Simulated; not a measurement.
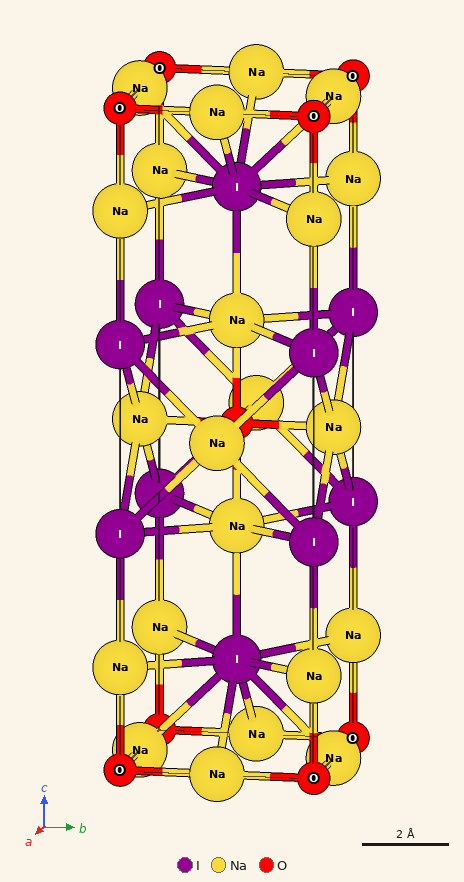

A ball-and-stick rendering, viewed slightly off an axis. Thin lines show the conventional unit cell, with boundary atoms drawn in all their periodic places. Cell: a = 4.63 Å, b = 4.63 Å, c = 15.86 Å, α = 90.00°, β = 90.00°, γ = 90.00°.

Note that this is a structure as deposited in the Crystallography Open Database, scaled to 97.1 % of the listed volume, and that it hasn't been relaxed. It went into a calculation with the program.

Characterise what is shown.

Answer. Formula: Na₄I₂O. The lattice is body-centred tetragonal and the space group I4/mmm (No. 139). One cell contains 8 Na, 4 I, 2 O, 14 atoms in all. Each I atom has nine Na at about 3.2 to 3.3 Å around it. Each O atom is coordinated by six Na in a distorted octahedral arrangement at about 2.3 to 2.5 Å. Na takes two kinds of site: 4e with five I and one O in a distorted octahedral arrangement (about 3.2 to 3.3 Å to I, 2.5 Å to O); 4c with four I and two O in a distorted octahedral arrangement (about 3.2 Å to I, 2.3 Å to O). The bonds build a three-dimensional framework.

Run with DFT, PAW plane waves, PBE0 and these settings: a kinetic-energy cutoff of 420 eV, k-points about 0.47 Å⁻¹ apart, cold smearing of 0.16 eV, no spin polarisation.

What does the calculation say: metal or gapped?

Answer. An insulator at this level, with a gap of 3.97 eV on the k-mesh.

What charge does Bader's analysis assign to each element?

Answer. Na +0.85 e; I -0.89 e; O -1.62 e.

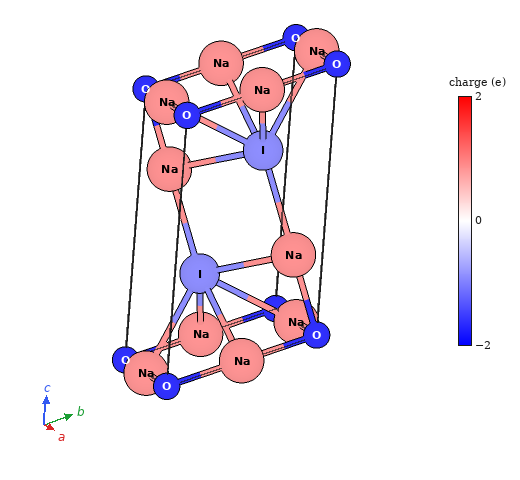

The atoms coloured by those charges. The run's cell of 7 atoms is drawn, so axes and origin can differ from the first picture.

Does this geometry sit at a stationary point of the energy?

Answer. No. The largest force is 0.55 eV/Å, on Na. The pressure is 0.2 GPa. The stress isn't hydrostatic: its largest component is 0.7 GPa in size.

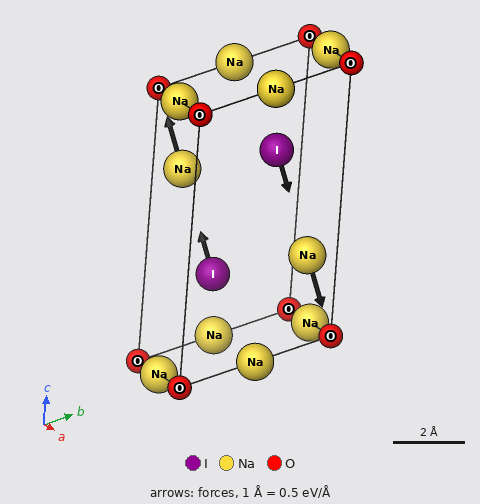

The forces as arrows. The run's cell of 7 atoms is drawn, so axes and origin can differ from the first picture.

The run behind this (7 atoms in its input) needed 63 s of wall time on 2 threads (processor not recorded). The program was a development build.
